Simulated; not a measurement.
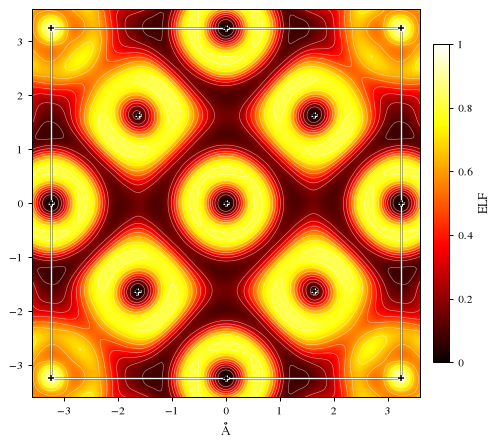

The electron localisation function on a plane through atoms (crosses mark nuclei in the plane).

Method: DFT PBE, scalar-relativistic, plane waves, PAW.

Candidates:
A. Zr$_{6}$SiN$_{8}$ (cell with a defect), a = 6.50 Å, b = 6.50 Å, c = 6.50 Å, α = 60.00°, β = 60.00°, γ = 60.00°. 
B. BN, a = 2.51 Å, b = 2.51 Å, c = 8.34 Å, α = 90.00°, β = 90.00°, γ = 120.00°. Space group P6₃/mmc; a cell that goes back to a database of computed crystals (as listed there, or changed since), not necessarily the ambient phase.
C. TiB$_{17}$N$_{18}$ (cell with a defect), a = 7.54 Å, b = 7.54 Å, c = 8.34 Å, α = 90.00°, β = 90.00°, γ = 120.00°. Spin-polarised.

Which candidate gave the map?

Answer. Candidate A: Zr$_{6}$SiN$_{8}$ on the (101) plane of the calculation cell, which holds Si, Zr and N. Zr–Si (3.25 Å): the ELF is about 0.10 at the midpoint: no localised pair shows between them. Zr–N (2.30 Å): the ELF peaks at about 0.85 in the valence shell of N, 0.7 Å from its nucleus, and drops to about 0.15 between the two atoms (no shared electron pair shows on this line).

Wall-clock times: PBE cell relaxation (4 atoms), 1.4 s; PBE relaxation (2 runs, 15 to 36 atoms), 18 to 39 s each. They ran on 4 threads of various Arm Neoverse and Intel Xeon processors. Each time covers all that its run computed. The hosts were shared with other jobs. The program was a development build.
